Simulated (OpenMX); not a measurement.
**AlWB: 7 runs along one coordinate**

System: AlWB (Cmcm, 6 atoms in the cell).
Method: Kohn-Sham DFT of a periodic cell, PBE, OpenMX 2013 PBE set, no spin polarisation (OpenMX 3.8.5).

The 7 runs differ only in the geometry, by an even scaling of the cell at fixed fractional positions. The structure derives from a Materials Project entry.

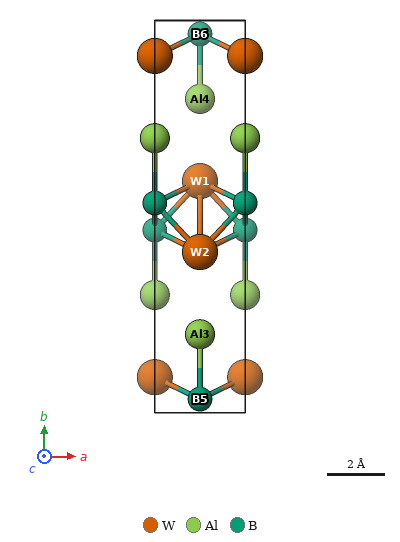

Figure 1. The structure of run 4 (ball-and-stick view of the cell 2 times as large as that of the calculation, set on its symmetry axes, along the c axis; atoms are numbered from 1 in the order of the input). An atom can appear more than once, as a periodic image.

### Input of run 4
```
System.CurrrentDirectory             ./
System.Name                          AlBW
DATA.PATH                            ./DFT_DATA13
level.of.stdout                      1
level.of.fileout                     0
Species.Number                       3
<Definition.of.Atomic.Species
  W   W7.0-s3p2d2            W_PBE13
  Al  Al7.0-s2p1d1           Al_PBE13
  B   B7.0-s2p2              B_PBE13
Definition.of.Atomic.Species>

Atoms.Number                         6
Atoms.SpeciesAndCoordinates.Unit     FRAC
<Atoms.SpeciesAndCoordinates
    1  W     0.9095817500    0.0904182500    0.2500000000   6.000  6.000
    2  W     0.0904182500    0.9095817500    0.7500000000   6.000  6.000
    3  Al    0.3001384700    0.6998615300    0.7500000000   1.500  1.500
    4  Al    0.6998615300    0.3001384700    0.2500000000   1.500  1.500
    5  B     0.4654847100    0.5345152900    0.7500000000   1.500  1.500
    6  B     0.5345152900    0.4654847100    0.2500000000   1.500  1.500
Atoms.SpeciesAndCoordinates>

Atoms.UnitVectors.Unit               Ang
<Atoms.UnitVectors
     1.6029803700   -6.9586997800    0.0000000000
     1.6029803700    6.9586997800    0.0000000000
     0.0000000000    0.0000000000    3.1044452500
Atoms.UnitVectors>

scf.XcType                           GGA-PBE
scf.SpinPolarization                 off
scf.ElectronicTemperature            580.226
scf.energycutoff                     400.0
scf.maxIter                          100
scf.EigenvalueSolver                 band
scf.Kgrid                            9 9 9
scf.Mixing.Type                      rmm-diisk
scf.Init.Mixing.Weight               0.05
scf.Min.Mixing.Weight                0.001
scf.Max.Mixing.Weight                0.3
scf.Mixing.History                   25
scf.Mixing.StartPulay                8
scf.criterion                        1.0e-8
MD.Type                              nomd
```

Command:
```bash
openmx AlBW.dat -nt 1 > AlBW.std
```

Lattice vectors (Å) and fractional positions of run 4:
```
   1.602980   -6.958700    0.000000
   1.602980    6.958700    0.000000
   0.000000    0.000000    3.104445
W   0.909582  0.090418  0.250000
W   0.090418  0.909582  0.750000
Al  0.300138  0.699862  0.750000
Al  0.699862  0.300138  0.250000
B   0.465485  0.534515  0.750000
B   0.534515  0.465485  0.250000
```

Run 2 has the same physical settings and fractional positions; its lattice vectors (Å) are:
```
   1.581316   -6.864652    0.000000
   1.581316    6.864652    0.000000
   0.000000    0.000000    3.062488
```

### Results, with one run withheld

```csv
run,volume per atom (Å³),"free energy per atom, from the lowest run given (meV)"
1,10.850,83.95
2,11.081,?
3,11.312,26.30
4,11.543,10.28
5,11.774,1.69
6,12.005,0.00
7,12.236,4.66
```

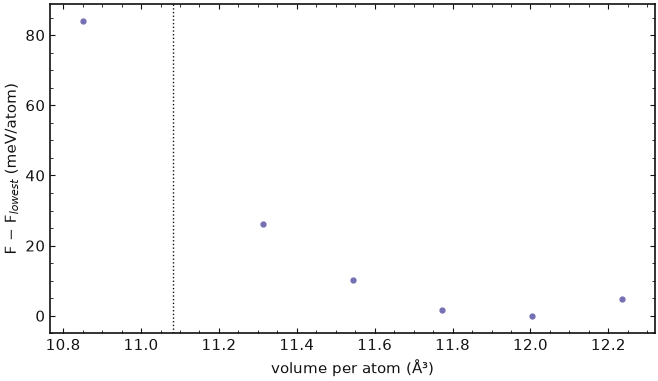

Figure 2. Free energy per atom of the runs given; the dotted line marks run 2.

Fit the runs given and predict run 2.

A cubic polynomial in V^(−2/3) (the Birch–Murnaghan form), fitted to the 6 runs given, misses them by at most 0.03 meV per atom. With x = V^(−2/3) − 0.19509 Å⁻², it reads F = 7.2357 + 3943.1 x + 5.2243e+05 x² − 5.8027e+05 x³ (meV per atom). At run 2 it gives 50.63 meV per atom, and the run itself gives 50.47. The fit has its minimum at 11.948 Å³ per atom, where V d²F/dV² gives 231 GPa. Cell shape and fractional positions are held, so this is the stiffness under even scaling; the relaxed bulk modulus wasn't computed.

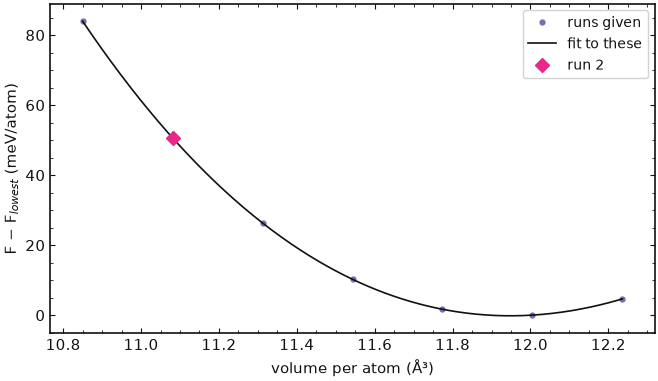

Figure 3. The fit and the withheld run.

### Some lines of the output (run 2)
```
[...]
  Cell_Volume =    448.681378181347 (Bohr^3)
        Total energy (Hartree) at MD = 1
   kloop=0
   kloop=1
   kloop=364
```

Notes: Spin–orbit coupling is left out, which matters for W. With a small basis of atomic orbitals these values can differ much from converged plane-wave results.

Run times: 7 timed runs behind this (PBE single point; inputs of 6 atoms) took 3.4 to 4 min of wall time each (median 3.9 min), on one thread of Arm Neoverse V1. The hosts were shared with other jobs.
